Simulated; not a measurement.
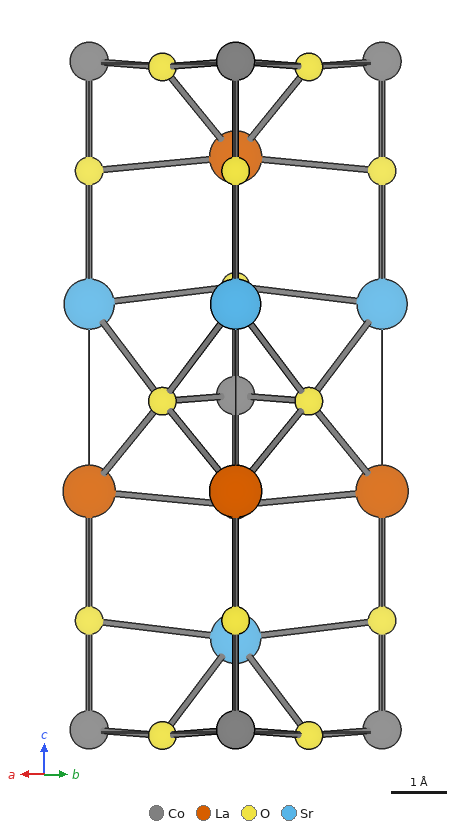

Structure drawing (ball-and-stick), viewed along [110]. Thin lines show the conventional unit cell, with boundary atoms drawn in all their periodic places.

The cell is given by a = 3.79 Å, b = 3.79 Å, c = 12.23 Å, α = 90.00°, β = 90.00°, γ = 90.00°.

The bonds drawn are Co–O up to 2.45 Å, La–O up to 3.16 Å, O–Sr up to 3.27 Å (cut-off distances).

The composition is SrLaCoO$_{4}$.

> Which of the Bravais lattices applies?

Body-centred tetragonal.

> Which atoms are bonded to Co?

Six O in an octahedral arrangement at about 1.9 to 2.0 Å.

> What is the coordination of La?

Nine O at about 2.4 to 2.7 Å.

Origin of the cell: a structure based on an entry of the Materials Project, with elements exchanged, so it need not be a known form of the compound. The geometry comes from a coarse first relaxation with the program, DFT PBEsol, scalar-relativistic, plane waves, PAW.

Timing: the PBEsol cell relaxation behind this (7 atoms in its input) needed 43 s of wall time on 8 threads of Intel Xeon 6975P-C (Granite Rapids), with a peak memory of 0.81 GiB. The host was shared, and the program was a development build.
